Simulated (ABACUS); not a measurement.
**W: single-point calculation at one volume of an equation of state (part 2 of 2)**

The same run, continued: W (Fm-3m, 1 atom in the cell); Kohn-Sham DFT of a periodic cell, PBE, PseudoDojo NC SR 0.4.1 PBE standard, no spin polarisation (ABACUS 3.10.1); cutoff 1006.82 eV, 11×11×11 k-mesh, fermi-dirac of 0.05 eV. The structure derives from an entry of the Crystallography Open Database. It belongs to a series of runs on one base structure; here: volume scaled by 1.06.

Geometry of the input (Å; fractional positions):
```
0.0000  2.0698  2.0698
2.0698  0.0000  2.0698
2.0698  2.0698  0.0000
W  0.0000  0.0000  0.0000
```

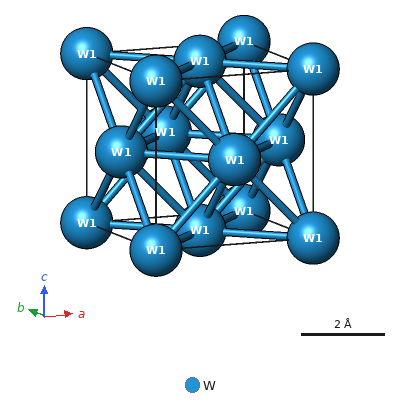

*The input geometry (ball-and-stick view of the cell 4 times as large as that of the calculation, set on its symmetry axes, seen slightly off an axis; atoms are numbered from 1 in the order of the input).*

### Output, continued
```
----------------------------------------------------------

 PW ALGORITHM --------------- ION=   1  ELEC=   2--------------------------------

 Density error is 0.000835151014186
                          Error Threshold = 0.000298809837842
----------------------------------------------------------
     Energy           Rydberg                 eV
----------------------------------------------------------
 E_KohnSham     -151.6654523877      -2063.5143422200
 E_Harris       -151.5926203506      -2062.5234115191
 E_Fermi        1.4253825572         19.3933246078
----------------------------------------------------------

 PW ALGORITHM --------------- ION=   1  ELEC=   3--------------------------------

 Density error is 9.25557922332e-05
                          Error Threshold = 5.96536438704e-06
----------------------------------------------------------
     Energy           Rydberg                 eV
----------------------------------------------------------
 E_KohnSham     -151.6655765049      -2063.5160309219
 E_Harris       -151.6812302557      -2063.7290111278
 E_Fermi        1.4278638823         19.4270847679
----------------------------------------------------------

 PW ALGORITHM --------------- ION=   1  ELEC=   4--------------------------------

 Density error is 7.56699785069e-07
                          Error Threshold = 6.61112801666e-07
----------------------------------------------------------
     Energy           Rydberg                 eV
----------------------------------------------------------
 E_KohnSham     -151.6655801955      -2063.5160811349
 E_Harris       -151.6695044733      -2063.5694736738
 E_Fermi        1.4274197282         19.4210417411
----------------------------------------------------------

 PW ALGORITHM --------------- ION=   1  ELEC=   5--------------------------------

 Density error is 4.27052649636e-08
                          Error Threshold = 5.40499846478e-09
----------------------------------------------------------
     Energy           Rydberg                 eV
----------------------------------------------------------
 E_KohnSham     -151.6655805620      -2063.5160861210
 E_Harris       -151.6664046694      -2063.5272986783
 E_Fermi        1.4273338301         19.4198730382
----------------------------------------------------------

 PW ALGORITHM --------------- ION=   1  ELEC=   6--------------------------------

 Density error is 1.02280580393e-08
                          Error Threshold = 3.05037606883e-10
----------------------------------------------------------
     Energy           Rydberg                 eV
----------------------------------------------------------
 E_KohnSham     -151.6655805693      -2063.5160862203
 E_Harris       -151.6650300345      -2063.5085958108
 E_Fermi        1.4273031839         19.4194560744
----------------------------------------------------------

 PW ALGORITHM --------------- ION=   1  ELEC=   7--------------------------------

 Density error is 9.90582733085e-12
                          Error Threshold = 7.30575574237e-11
----------------------------------------------------------
     Energy           Rydberg                 eV
----------------------------------------------------------
 E_KohnSham     -151.6655805713      -2063.5160862475
 E_KS(sigma->0) -151.6651948007      -2063.5108375693
 E_Harris       -151.6655911752      -2063.5162305212
 E_band         -8.7329617235        -118.8180398560
 E_one_elec     -21.4590217320       -291.9649690613
 E_Hartree      17.6839956991        240.6031049157
 E_xc           -33.0156735165       -449.2012831318
 E_Ewald        -114.8741094807      -1562.9424416138
 E_entropy(-TS) -0.0007715412        -0.0104973562
 E_descf        0.0000000000         0.0000000000
 E_exx          0.0000000000         0.0000000000
 E_Fermi        1.4273170821         19.4196451693
----------------------------------------------------------

 charge density convergence is achieved
 final etot is -2063.5160862 eV
 EFERMI = 19.419645169 eV

 STATE ENERGY(eV) AND OCCUPATIONS    NSPIN == 1
 1/14 kpoint (Cartesian) = 0.0000 0.0000 0.0000 (1243 pws)
       1       -54.4366     0.00150263
       2       -18.1518     0.00150263
       3       -18.1518     0.00150263
       4       -18.1518     0.00150263
       5        10.8010     0.00150263
       6        18.9167     0.00150257
       7        18.9167     0.00150257
       8        18.9167     0.00150257
       9        21.7135    1.78994e-23
      10        21.7135    1.78994e-23
      11        32.0541        0.00000

 2/14 kpoint (Cartesian) = 0.021961 0.021961 0.021961 (1279 pws)
       1       -54.4307      0.0120210
       2       -18.2252      0.0120210
       3       -18.1614      0.0120210
       4       -18.1614      0.0120210
       5        11.1291      0.0120210
       6        18.6788      0.0120210
       7        19.0642      0.0120112
       8        19.0642      0.0120112
       9        21.5931    1.59173e-21
      10        21.5931    1.59173e-21
      11        32.6851        0.00000

 3/14 kpoint (Cartesian) = 0.043921 0.043921 0.043921 (1297 pws)
       1       -54.4150      0.0120210
       2       -18.4186      0.0120210
       3       -18.1872      0.0120210
       4       -18.1872      0.0120210
       5        12.0241      0.0120210
       6        18.1948      0.0120210
       7        19.3257      0.0104283
       8        19.3257      0.0104283
       9        21.5020    9.84272e-21
      10        21.5020    9.84272e-21
      11        33.2733        0.00000

 4/14 kpoint (Cartesian) = 0.065882 0.065882 0.065882 (1299 pws)
       1       -54.3944      0.0120210
       2       -18.6648      0.0120210
       3       -18.2206      0.0120210
       4       -18.2206      0.0120210
       5        13.1603      0.0120210
       6        17.9803      0.0120210
       7        19.2664      0.0114854
       8        19.2664      0.0114854
       9        22.0080    3.95979e-25
      10        22.0080    3.95979e-25
      11        31.6899        0.00000

 5/14 kpoint (Cartesian) = 0.087843 0.087843 0.087843 (1287 pws)
       1       -54.3753      0.0120210
       2       -18.8846      0.0120210
       3       -18.2511      0.0120210
       4       -18.2511      0.0120210
       5        13.9442      0.0120210
       6        18.5750      0.0120210
       7        18.9694      0.0120196
       8        18.9694      0.0120196
       9        22.9924    1.11436e-33
      10        22.9924    1.11436e-33
      11        30.1854        0.00000

 6/14 kpoint (Cartesian) = 0.10980 0.10980 0.10980 (1278 pws)
       1       -54.3640      0.0120210
       2       -19.0124      0.0120210
       3       -18.2691      0.0120210
       4       -18.2691      0.0120210
       5        14.1782      0.0120210
       6        18.7579      0.0120210
       7        18.7579      0.0120210
       8        19.6235    0.000200551
       9        23.7961    1.16623e-40
      10        23.7961    1.16623e-40
      11        28.8118    3.16679e-84

[... levels at 8 further k points ...]

------------------------------------------------------------------------------------------
 TOTAL-FORCE (eV/Angstrom)
------------------------------------------------------------------------------------------
                        W1         0.0000000000         0.0000000000         0.0000000000
------------------------------------------------------------------------------------------

----------------------------------------------------------------
 TOTAL-STRESS (KBAR)
----------------------------------------------------------------
      -186.2232420638         0.0000000000        -0.0000000000
         0.0000000000      -186.2232420638        -0.0000000000
         0.0000000000        -0.0000000000      -186.2232420638
----------------------------------------------------------------
 TOTAL-PRESSURE: -186.223242 KBAR

 --------------------------------------------
 !FINAL_ETOT_IS -2063.5160862474531314 eV
 --------------------------------------------
```

### Standard output
```
ABACUS v3.10.1

               Atomic-orbital Based Ab-initio Computation at UStc

OpenMP thread number: 1,Total thread number: 4,Local thread limit: 96

%%%%%%%%%%%%%%%%%%%%%%%%%%%%%%%%%%%%%%%%%%%%%%%%%%%%%%%%%%%%%%%%%%%%%%%%%%%%%%%%%%%%%%%%%%%%%%%%%%%%%%%%%
 Warning: the number of valence electrons in pseudopotential > 6 for W: [Xe] 4f14 5d4 6s2
 Pseudopotentials with additional electrons can yield (more) accurate outcomes, but may be less efficient.
 If you're confident that your chosen pseudopotential is appropriate, you can safely ignore this warning.
%%%%%%%%%%%%%%%%%%%%%%%%%%%%%%%%%%%%%%%%%%%%%%%%%%%%%%%%%%%%%%%%%%%%%%%%%%%%%%%%%%%%%%%%%%%%%%%%%%%%%%%%%

 UNIFORM GRID DIM        : 32 * 32 * 32
 UNIFORM GRID DIM(BIG)   : 32 * 32 * 32
 ---------------------------------------------------------
 Self-consistent calculations for electrons
 ---------------------------------------------------------
 SPIN    KPOINTS         PROCESSORS  THREADS
 1       56              4           4
 ---------------------------------------------------------
 Use plane wave basis
 ---------------------------------------------------------
 ELEMENT NATOM       XC
 W       1
 ---------------------------------------------------------
 Initial plane wave basis and FFT box
 ---------------------------------------------------------
 -------------------------------------------
 SELF-CONSISTENT :
 -------------------------------------------
 START CHARGE      : atomic
 ITER       ETOT/eV          EDIFF/eV         DRHO
 DA1     -2.06341772e+03   0.00000000e+00   4.1833e-02
 DA2     -2.06351434e+03  -9.66271925e-02   8.3515e-04
 DA3     -2.06351603e+03  -1.68870199e-03   9.2556e-05
 DA4     -2.06351608e+03  -5.02129432e-05   7.5670e-07
 DA5     -2.06351609e+03  -4.98610418e-06   4.2705e-08
 DA6     -2.06351609e+03  -9.92922388e-08   1.0228e-08
 DA7     -2.06351609e+03  -2.71735986e-08   9.9058e-12
----------------------------------------------------------------
 TOTAL-STRESS (KBAR)
----------------------------------------------------------------
      -186.2232420638         0.0000000000        -0.0000000000
         0.0000000000      -186.2232420638        -0.0000000000
         0.0000000000        -0.0000000000      -186.2232420638
----------------------------------------------------------------
 TOTAL-PRESSURE: -186.223242 KBAR
```

### Key numbers

| quantity | value |
| --- | --- |
| outcome | converged |
| space group (tolerance 0.01 Å) | Fm-3m (225) |
| electrons treated | 14 |
| free energy | −2063.5161 eV |
| Fermi energy | 19.420 eV |
| gap on the k-point mesh | none (metallic) |
| pressure | −18.62 GPa |
| largest force (length of the vector) | under 0.001 eV/Å |
| hardware | 4 threads of Intel Xeon @ 2.50GHz (Skylake/Cascade Lake), 128 GiB of memory available, shared host |

### Notes

Spin–orbit coupling is left out, which matters for W. The cell is under a tension of 18.6 GPa at this level, so it is not at its equilibrium volume.
